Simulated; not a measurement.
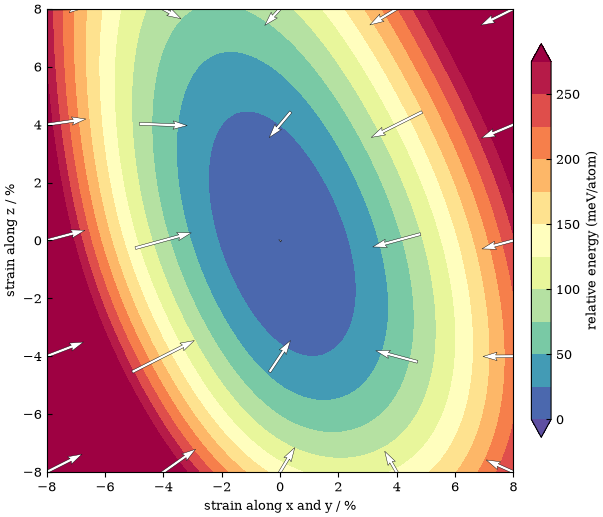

Energy landscape of TaO2 (P4_2/mnm, No. 136; 6 atoms in the cell). The cell is strained homogeneously, by one strain along x and y and another along z, with fractional coordinates fixed (x along [1 0 0], z along [0 0 1] of the conventional cell). The first coordinate is: strain along x and y; the second: strain along z. The scan uses a 5 × 5 grid. Points are written as (first, second). Energies: meV/atom, counted from the lowest grid point. These are results of DFT PBEsol, scalar-relativistic, plane waves, PAW, not measurements. Settings: cutoff 420 eV, k-mesh 10×10×16 in the order of the run's cell vectors, gaussian smearing 0.15 eV, no spin polarisation.

In the figure: filled contours, arrows along the force (downhill), their lengths compressed, one colour for all values above the top of the scale. Between grid points the surface is interpolated. 

Describe this landscape.

Answer. The lowest grid point is at (0 %, 0 %). It is the only kind of minimum in the scanned range. The highest grid point, (−8 %, −8 %), lies 766 meV/atom above the lowest. Round the minimum the valley is somewhat tilted: raising strain along x and y shifts the best value of strain along z downwards (coupling k₁₂/√(k₁₁k₂₂) about 0.5).
